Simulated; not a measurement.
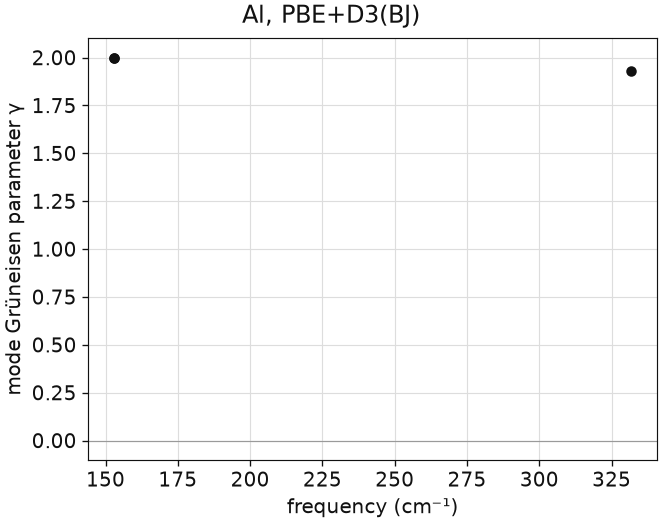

The plot gives the computed mode Grüneisen parameters against frequency for Al, space group P6_3/mmc (No. 194).

Starting cell:
```xyz
2
Lattice="2.8170 0.0000 0.0000 -1.4085 2.4396 0.0000 0.0000 0.0000 4.6366" Properties=species:S:1:pos:R:3 pbc="T T T"
Al    1.4085    0.8132    3.4774
Al    0.0000    1.6264    1.1591
```

Method: mode Grüneisen parameters, minus d ln(frequency) over d ln(volume), from cells at 0.98 and 1.02 times the rest volume with shape and atoms relaxed, modes matched by rank; plane waves with PAW datasets, Γ-centred k mesh. Level: PBE with D3(BJ), no spin polarisation.

- wave cutoff: 420 eV
- k mesh: 18×18×10
- occupations: Fermi–Dirac
- smearing width: 0.15 eV
- phonon method: linear response
- q mesh: 1×1×1

Q: What range do the mode Grüneisen parameters cover, and does any mode soften under pressure?

A: They run from 1.93 to 2.00; none is negative, so every mode shown stiffens under compression.

Limits of the calculation: metal sensitive to the k mesh.

The computed values:

| at | frequency (cm⁻¹) | γ |
| --- | --- | --- |
| (0 0 0) | 153.0 | 2.00 |
| (0 0 0) | 153.0 | 2.00 |
| (0 0 0) | 331.8 | 1.93 |

Wall times: PBE+D3(BJ) fixed-volume relaxation (2 runs, 2 atoms), 9.2 to 9.4 s each; PBE+D3(BJ) cell relaxation (2 atoms), 13 s; PBE+D3(BJ) phonon run (3 runs), 18 to 19 s each. They ran on one thread of Intel Xeon Platinum 8488C (Sapphire Rapids). The times give a sense of scale, and aren't a controlled comparison. The hosts were shared, so the times are rough. The program was a development build.
